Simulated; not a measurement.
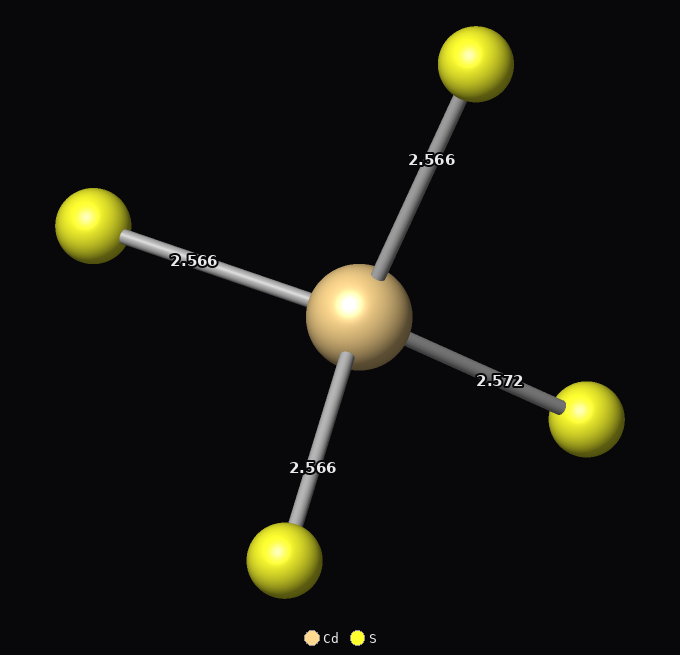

The surroundings of site Cd1 (at 0.667, 0.333, 0.500) in CdS (P6_3mc), with bond lengths in Å.

Source of the atomic positions: the geometry relaxed with DFT PBE, scalar-relativistic, plane waves, PAW.

```
CELL_PARAMETERS angstrom
4.19697 0.00000 0.00000
-2.09849 3.63469 0.00000
0.00000 0.00000 6.83145
ATOMIC_POSITIONS crystal
Cd 0.66667 0.33333 0.50026
Cd 0.33333 0.66667 0.00026
S 0.66667 0.33333 0.87674
S 0.33333 0.66667 0.37674
```

Bond valence s = exp((R0 − d)/b), R0 fitted to published crystal structures with b = 0.37 Å; R0 in Å: Cd2+–S 2.282.

> Calculate the bond-valence sum of Cd1 from the bonds drawn.

3 × 0.464 + 1 × 0.457 = 1.85 v.u., against a formal valence of 2: underbonded (bonds long for this ion) by 0.15.

> And over the whole structure?

```csv
site,"x, y, z",formal valence,bond-valence sum,difference
Cd1,"0.667, 0.333, 0.500",+2,1.86,-0.14
S1,"0.667, 0.333, 0.877",−2,1.86,-0.14
```

These sums include all anions within 5 Å. The global instability index (root mean square of the differences over all atoms) is 0.14 v.u.: moderate strain, common in real structures. Cells relaxed with PBE tend to have slightly long bonds, which would lower such sums; a cell held at other lengths needn't follow.

Timing: a run of the PBE cell relaxation behind this (4 atoms in its input) took 65 s on one thread of Arm Neoverse N1. The command was `dft run input.yaml --threads 1 --pin off --max-ram 2560MiB --backend cpu --events-out ev --progress --plain --runs-dir out`. The host was shared, and the program was a development build.
